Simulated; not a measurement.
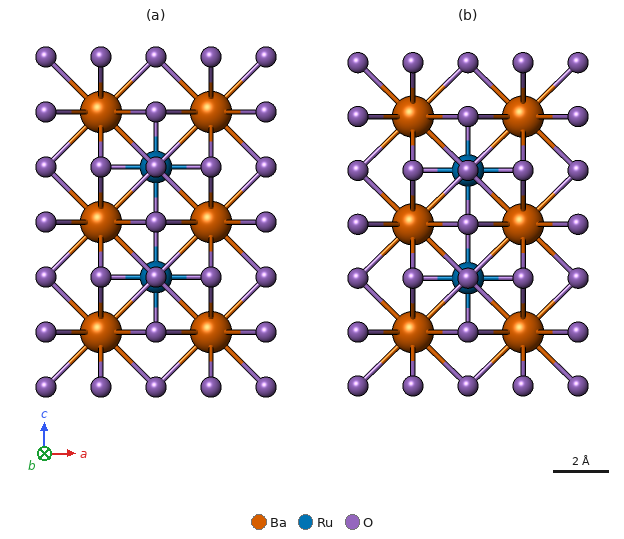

The structure of a crystal of BaRuO3 (set up in Pm-3m) before (left) and after (right) a relaxation, at one scale.

A ball-and-stick model of the cell of the calculation, seen along the b axis.

Case: antiferromagnetic, doubled cell, propagation vector (0, 0, 1/2).

Computed with DFT PBE, scalar-relativistic, plane waves, PAW.

The input:
```yaml
crystal:
  lattice:
    - [4.063668, 0.0, 0.0]
    - [0.0, 4.063668, 0.0]
    - [0.0, 0.0, 8.127336]
  atoms:
    - { symbol: Ba, position: [0.0, 0.0, 0.0] }
    - { symbol: Ru, position: [0.5, 0.5, 0.25], spin: 1.0 }
    - { symbol: O, position: [0.5, 0.5, 0.0] }
    - { symbol: O, position: [0.5, 0.0, 0.25] }
    - { symbol: O, position: [0.0, 0.5, 0.25] }
    - { symbol: Ba, position: [0.0, 0.0, 0.5] }
    - { symbol: Ru, position: [0.5, 0.5, 0.75], spin: -1.0 }
    - { symbol: O, position: [0.5, 0.5, 0.5] }
    - { symbol: O, position: [0.5, 0.0, 0.75] }
    - { symbol: O, position: [0.0, 0.5, 0.75] }
basis:
  ecutwfc: 420
kpoints:
  mp_grid: { grid: [10, 10, 5] }
hamiltonian:
  xc: pbe
scf:
  occupations: { method: gaussian, width: 0.1 }
  lower_state_search: "off"
output:
  forces: true
  stress: true
  eigenvalues: true
  populations: true
magnetization:
  spin_polarized: true
relax:
  adjacent_minimum: "off"
  f_tol: 0.01
  max_steps: 60
  cell: { stress_tol: 0.05 }
```

Launched with:
```bash
dft run input.yaml --threads 1 --pin off --max-ram 2560MiB --backend cpu --events-out ev --progress --plain --runs-dir out
```

What changed between the two?

The energy falls by 3.9 meV per atom in 5 accepted moves (7 points after the start). All forces vanish by symmetry, so only the cell relaxes. Pressure: −3.08 GPa at the start and 0.00 GPa at the end. At 2 points the geometry stayed and the basis and grid were re-selected for the new cell (energy shift of 0.8 meV per atom at most each time). No atom moves by more than 0.005 Å relative to the cell. Cell: a = b 4.064 → 4.065 Å (0.0 %), c 8.127 → 7.959 Å (−2.1 %). Volume −2.0 %. Some distances before and after: O3–Ru7 2.032 → 1.990 Å, Ba1–O10 2.873 → 2.844 Å, Ba1–Ru2 3.519 → 3.496 Å. The space group (tolerance 0.01 Å) goes from Pm-3m (No. 221) to P4/mmm (No. 123). Cost: 4.2 min on 1 thread of Arm Neoverse V2, with other jobs on the host, peak memory 0.81 GiB.
